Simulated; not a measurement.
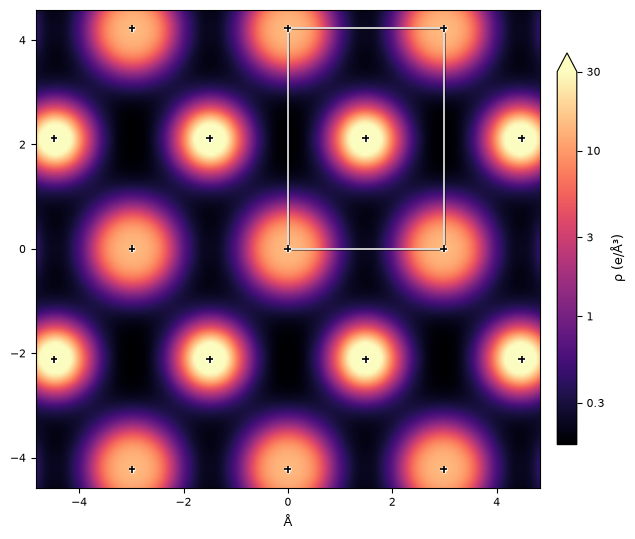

The valence electron density on a plane through atoms (crosses mark nuclei in the plane).

Computed with Kohn-Sham DFT of a periodic cell, LDA, built-in PAW.

Candidates:
A. PbI2, a = 4.59 Å, b = 4.59 Å, c = 7.02 Å, α = 90.00°, β = 90.00°, γ = 120.00°. Space group P-3m1.
B. CuPd, a = 2.99 Å, b = 2.99 Å, c = 2.99 Å, α = 90.00°, β = 90.00°, γ = 90.00°. Space group Pm-3m; computed pressure about −10 GPa in this cell.
C. TiPd, a = 3.22 Å, b = 3.22 Å, c = 3.22 Å, α = 90.00°, β = 90.00°, γ = 90.00°. Space group Pm-3m; computed pressure about −16 GPa in this cell.

### Which candidate gave the map?

Candidate B: CuPd on the (011̄) plane of the conventional cell, which holds Pd and Cu. Cu–Pd (2.59 Å): the density is about 0.32 e/Å³ at the midpoint.

Time and hardware: 3 timed runs behind this (LDA single point; inputs of 2 to 3 atoms) took 5.6 to 14 s of wall time each, on 2 threads of Intel Xeon at 2.5 GHz (Skylake/Cascade Lake). The hosts were shared, so the times are rough. The program was a development build.
